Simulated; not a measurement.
System: Al (slab).

The calculation's input:

```
crystal:
  lattice:
    - [2.8577415166, 0.0, 0.0]
    - [0.0, 4.0414568106, 0.0]
    - [0.0, 0.0, 27.8598368249]
  atoms:
    - { symbol: Al, position: [0.5, 0.5, 0.2692047354] }
    - { symbol: Al, position: [0.0, 0.0, 0.320492572] }
    - { symbol: Al, position: [0.5, 0.5, 0.3717804085] }
    - { symbol: Al, position: [0.0, 0.0, 0.4230682451] }
    - { symbol: Al, position: [0.5, 0.5, 0.4743560817] }
    - { symbol: Al, position: [0.0, 0.0, 0.5256439183] }
    - { symbol: Al, position: [0.5, 0.5, 0.5769317549] }
    - { symbol: Al, position: [0.0, 0.0, 0.6282195915] }
    - { symbol: Al, position: [0.5, 0.5, 0.679507428] }
    - { symbol: Al, position: [0.0, 0.0, 0.7307952646] }
basis:
  ecutwfc: 420
kpoints:
  mp_grid: { grid: [12, 9, 1] }
hamiltonian:
  xc: pbe
scf:
  occupations: { method: gaussian, width: 0.1 }
output:
  forces: true
  stress: true
  eigenvalues: true
  write_density: true
  write_potential: true
  elf: true
  volumetric_format: npy
efield:
  axis: 3
  dipole_correction: true
```

Launched as:

```sh
dft run input.yaml --threads 1 --pin off --max-ram 2560MiB --backend cpu --events-out ev --progress --plain --runs-dir out
```

These are results of DFT PBE, scalar-relativistic, plane waves, PAW, not measurements.

**What can the converged valence pseudo-density and electron localisation function tell about the bonding?**

Al–Al (2.86 Å): ρ is about 0.2 e/Å³ halfway; the ELF peaks at about 0.65 between the atoms.

**Does the calculation make it a metal, or give it a gap?**

It has no gap at the Fermi level at this level of theory.

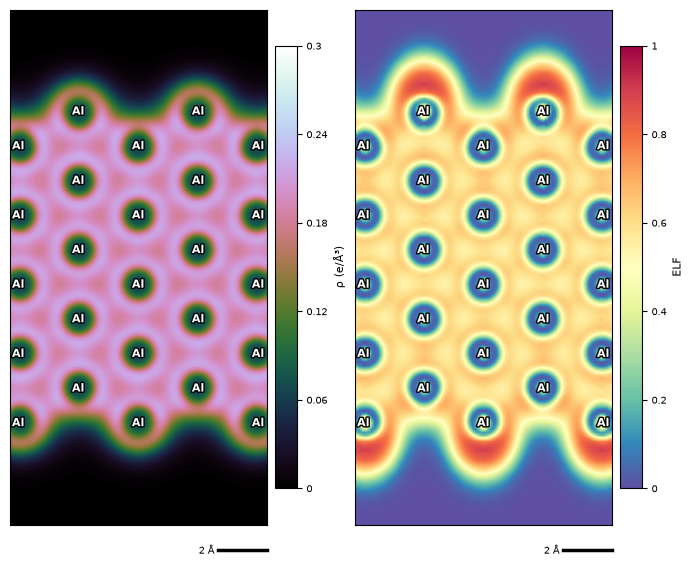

Computed valence pseudo-density and electron localisation function on the (11̄0) plane of the calculation cell, a cut from vacuum to vacuum, in this order. 

Core electrons are frozen (PAW), and the valence fields are smoothed inside the atomic spheres.

Run time: a run of the PBE single point behind this (10 atoms in its input) took 14 s (wall time) on one thread of AMD EPYC 9R45 (Zen 5). The host was shared, so the time is rough. The program was a development build.
